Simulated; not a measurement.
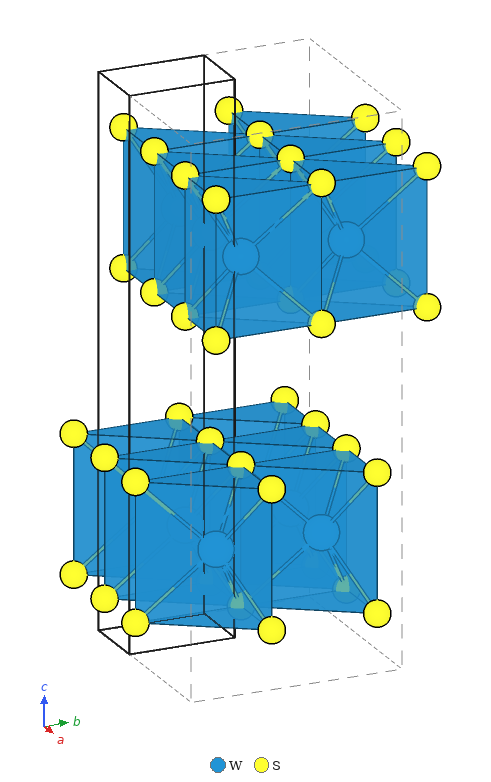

The image is a polyhedral drawing of a crystal, viewed slightly off an axis. 3×2×1 cells are drawn; the solid outline is the conventional unit cell. A few atoms beyond the faces are included. Cell: a = 3.154 Å, b = 3.154 Å, c = 12.510 Å, α = 90.00°, β = 90.00°, γ = 120.00°.

Its composition is WS2. The space group is P6_3/mmc (No. 194); the lattice is primitive hexagonal. In terms of structure types, this is 2H molybdenite (MoS₂) type. With Z = 2, the cell contains 2 W, 4 S. The polyhedra are WS6 trigonal prisms; they share edges. Each W is bonded to six S in a trigonal prismatic arrangement at about 2.4 Å. Each S atom is coordinated by three W in a trigonal pyramidal arrangement at about 2.4 Å. Some metal-metal contacts may not be counted. The contacts within bonding distance build WS2 layers parallel to (001).

It goes back to a structure listed in the Materials Project. Earlier steps of the study may have refined or changed the cell and positions. A calculation with the program used it as input.

Run time: the run behind this (6 atoms in its input, 3 SCF iterations) took 25 s on one thread of Intel Xeon Platinum 8259CL (Skylake/Cascade Lake), with a peak memory of 0.5 GiB. The host was shared with other jobs. The program was a development build.
